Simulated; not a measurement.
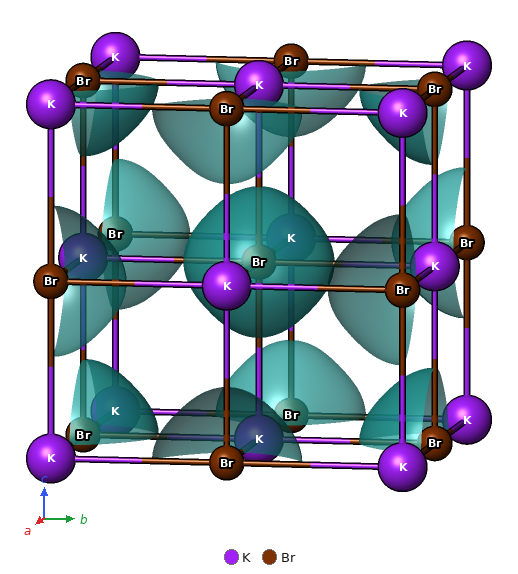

Figure. KBr. Density of the crystal less the sum of free-atom densities: teal surfaces at +0.02, none at −0.02 e/Å³, in the conventional cell seen slightly off an axis (the regions close to the nuclei are left out). Cores are masked to 1.0 Å (K) and 0.8 Å (Br).

Space group Fm-3m.

Level of theory: DFT PBE, scalar-relativistic, plane waves, PAW.

The plotted fields are those of the smooth pseudo-waves, so they aren't physical inside the PAW spheres.

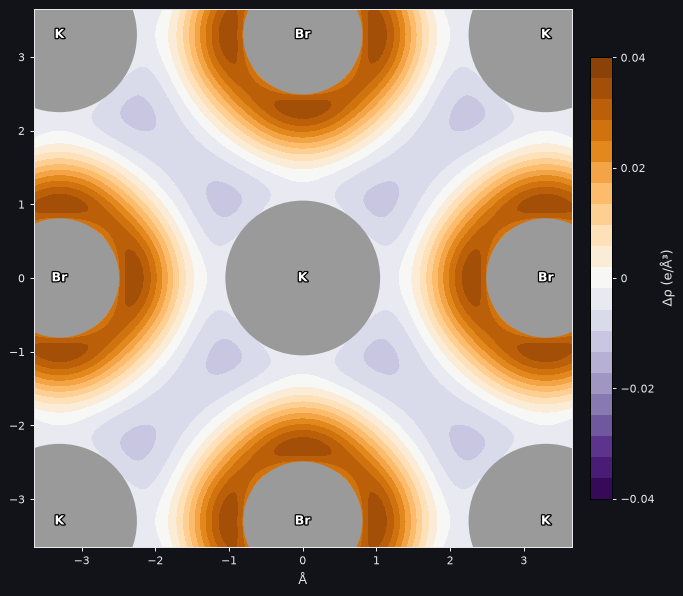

The same field as a map on the (001) plane of the conventional cell, with grey discs over the atomic cores.

**Where does charge go when the atoms form this crystal?**

Br–K (3.30 Å): Δρ is +0.008 e/Å³ at the midpoint, so little or no bond charge builds up halfway.
Over the whole cell, outside the masked cores, the largest gain, 0.03 e/Å³, lies 1.0 Å from a bromine nucleus, and the largest loss, 0.012 e/Å³, lies 1.6 Å from a potassium nucleus.
In all about 0.17 e an atom is rearranged against the free atoms.
Bader charges: K +0.83 and Br −0.83 e.

**Metal or insulator at this level?**

It is gapped, with a Kohn–Sham gap of 4.4 eV on the k-point mesh.

Cost: the run behind this (2 atoms in its input) took 8.5 s of wall time on one thread of Arm Neoverse V1, with a peak memory of 0.31 GiB. Command: `dft run input.yaml --threads 1 --pin off --max-ram 3072MiB --backend cpu --events-out ev --progress --plain --runs-dir out`. The host was shared, so the time is rough. The program was a development build.
